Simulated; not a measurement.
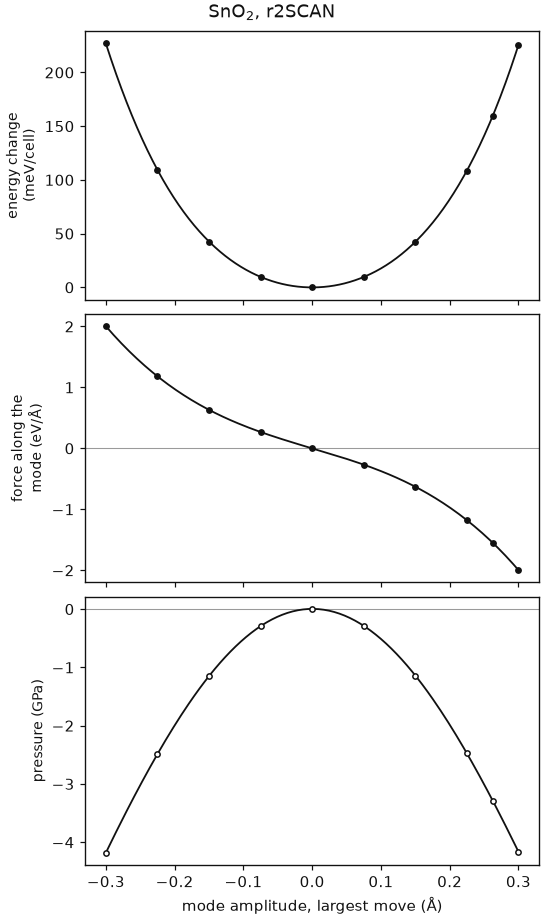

Calculation: a normal mode of the cell frozen into a crystal at growing amplitude, by plane-wave density functional theory with PAW datasets, free energies less that of the undisturbed cell, pressure positive in compression; scalar-relativistic. Level: r2SCAN, no spin polarisation.

- wave cutoff: 500 eV
- k mesh: 6×6×8
- occupations: Gaussian
- smearing width: 0.05 eV
- k shift: (0, 0, 0) (mesh steps)
- start: relaxed

The given structure:
```
CELL_PARAMETERS angstrom
4.75982 0.00000 0.00000
0.00000 4.76006 0.00000
0.00000 0.00000 3.20071
ATOMIC_POSITIONS crystal
Sn 0.50000 0.50000 0.50000
Sn 0.00000 0.00000 0.00000
O 0.30586 0.30596 0.00000
O 0.80586 0.19404 0.50000
O 0.19414 0.80596 0.50000
O 0.69414 0.69404 0.00000
```

Displacement pattern for amplitude 1 (x, y, z for each atom, in the order of the cell):
| atom | x | y | z |
| --- | --- | --- | --- |
| Sn1 | 0.00 | 0.00 | 0.00 |
| Sn2 | 0.00 | 0.00 | 0.00 |
| O3 | 0.71 | −0.71 | 0.00 |
| O4 | 0.71 | 0.71 | 0.00 |
| O5 | −0.71 | −0.71 | 0.00 |
| O6 | −0.71 | 0.71 | 0.00 |

Caption: Energy change, force along the mode and pressure against mode amplitude for SnO₂, space group P4_2/mnm (No. 136).

The energy rises on both sides of the starting structure, which is therefore the lowest of these points. The energy change is 227.0 meV/cell at mode amplitude −0.3000 Å and 225.7 meV/cell at 0.3000 Å; the lowest computed point is at mode amplitude 0.0000 Å (0.0 meV/cell), in a single well. The force along the mode falls from 2.00 eV/Å at mode amplitude −0.3000 Å to −2.00 eV/Å at 0.3000 Å, and changes sign near 0.000 Å. The pressure goes from −4.180 GPa at mode amplitude −0.3000 Å to −4.163 GPa at 0.3000 Å, not monotonically, with a high of 0.005 GPa at 0.0000 Å. The harmonic force constant k (E = k x²/2 near the start) is 3.36 eV/Å².

Cost: 10 of the runs behind this (r2SCAN single point; inputs of 6 atoms) took 7.8 to 17 s of wall time each (median 15 s), on 2 threads of AMD EPYC 7R43 (Zen 3) or Intel Xeon Platinum 8259CL (Skylake/Cascade Lake). Launch command: `dft run input.yaml --threads 2 --pin off --max-ram 5120MiB --backend cpu --events-out ev --progress --plain --runs-dir out`. The hosts were shared with other jobs. The program was a development build.
